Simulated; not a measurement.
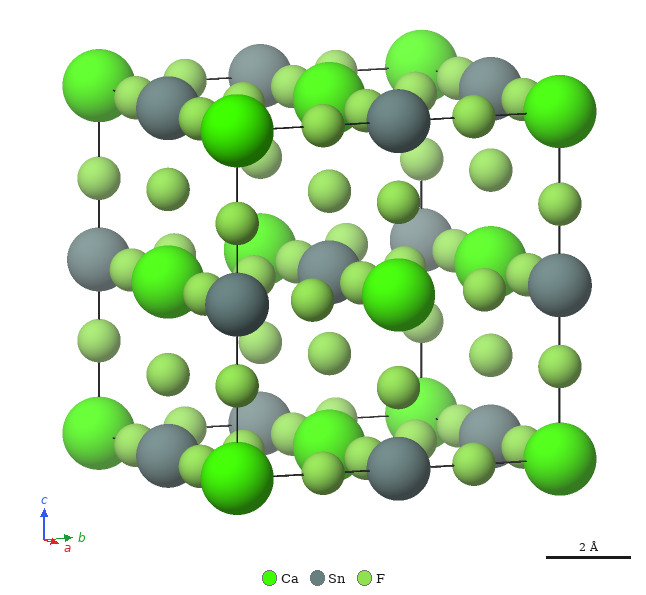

Spheres-only model, viewed slightly off an axis. The frame is the conventional unit cell; atoms at its boundary are shown with their periodic copies.

CaSnF₆, space group Fm-3m (No. 225), a = 8.427 Å, b = 8.427 Å, c = 8.427 Å, α = 90.00°, β = 90.00°, γ = 90.00°. The initial geometry was a structure listed in the Materials Project. Earlier steps of the study, as a rule a relaxation of our own, may have changed the cell and positions, so they can lie some per cent off the listed ones. It went into a calculation with the program.

This one geometry was computed with an electronic-structure code (DFT, plane waves, PAW) at five levels of theory: HSE06, r2SCAN, PBE0, PBE and PBE with spin-orbit coupling. It was relaxed beforehand with r2SCAN.

Which level gives the highest pressure at this volume, and what does that say about its equilibrium volume?

Highest: PBE (3.0 GPa) and PBE with spin-orbit coupling (3.0 GPa), which points to the largest equilibrium volume. Lowest, with the smallest volume: HSE06 (0.2 GPa), r2SCAN (0.0 GPa) and PBE0 (0.2 GPa). Levels within 0.5 GPa of each other can't be told apart.

How does the band gap change with the level of theory?

PBE with spin-orbit coupling: a gap of 5.79 eV, direct; PBE: a gap of 5.80 eV, direct; r2SCAN: a gap of 6.67 eV, direct; HSE06: a gap of 8.09 eV, direct; PBE0: a gap of 8.87 eV, direct.

Collect the results in a table.

| level | cutoff (eV) | k-mesh of the run's cell | gap (eV) | pressure (GPa) |
| --- | --- | --- | --- | --- |
| HSE06 | 420 | 4×4×4 | 8.09 | 0.2 |
| r2SCAN | 500 | 6×6×6 | 6.67 | 0.0 |
| PBE0 | 420 | 4×4×4 | 8.87 | 0.2 |
| PBE | 420 | 6×6×6 | 5.80 | 3.0 |
| PBE with spin-orbit coupling | 420 | 6×6×6 | 5.79 | 3.0 |

Gaps are taken on the k-mesh, the band path or extra points of each run.

Time and hardware: 5 timed runs behind this (inputs of 8 atoms) took 4 to 76 s of wall time each (median 23 s), on 4 threads of Arm Neoverse V1. Of these: PBE band structure, 4 s; r2SCAN single point, 7.1 s; PBE0 single point, 73 s; HSE06 single point, 76 s. Launch command: `dft run input.yaml --threads 4 --pin off --max-ram 5529MiB --backend cpu --events-out ev --progress --plain --runs-dir out`. Each time covers all that its run computed. The hosts were shared, and the program was a development build.
